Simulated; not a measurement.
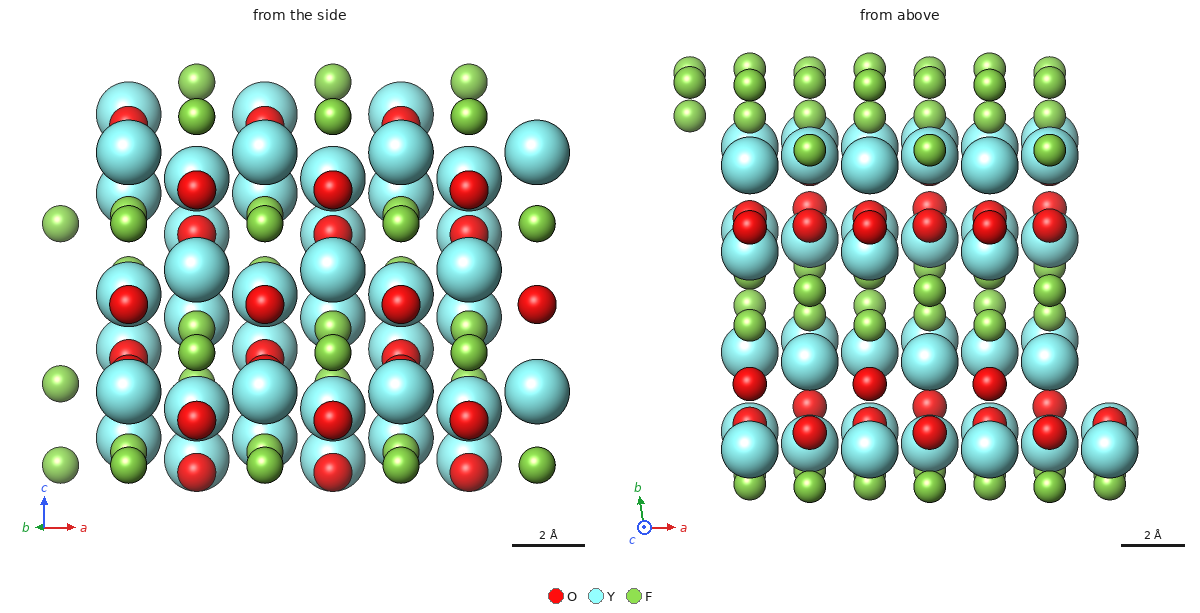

A spheres-only picture of a periodic slab, seen from the side and from above. The surface normal points up in side views; the vacuum is left out. 3×1 cells are drawn in the plane, with atoms at the edges repeated.

The cell holds 13 Y, 13 O, 13 F. The slab was cut from bulk YOF (R-3m).

> What is the thickness of the slab?

About 11 Å from the lowest to the highest atom.

> Index the surface.

(0 2 1).

Method used: DFT PBE, scalar-relativistic, plane waves, PAW. It ran with E_cut = 420 eV, the zone sampled with 7×2×1 points, Gaussian smearing of 0.05 eV, no spin polarisation.

> Where do the band edges lie below the vacuum level at the top face?

The valence edge lies 5.93 eV below it (ionisation potential) and the conduction edge 2.90 eV (electron affinity). These are Kohn-Sham band edges, only estimates of the true removal and addition energies, and on cut faces they can belong to dangling-bond states in place of the bulk bands.

Source of the structure: a structure as deposited in the Crystallography Open Database, from which, or from its relaxed cell, a slab was cut. The atoms were relaxed in a fixed cell with the program, DFT PBE, scalar-relativistic, plane waves, PAW.

Time and hardware: the PBE relaxation behind this (39 atoms in its input) took 15 min of wall time on 4 threads of Intel Xeon 6975P-C (Granite Rapids), with a peak memory of 4.9 GiB. Launch command: `dft run input.yaml --threads 4 --pin off --max-ram 10240MiB --backend cpu --events-out ev --progress --plain --runs-dir out`. The host was shared, and the program was a development build.
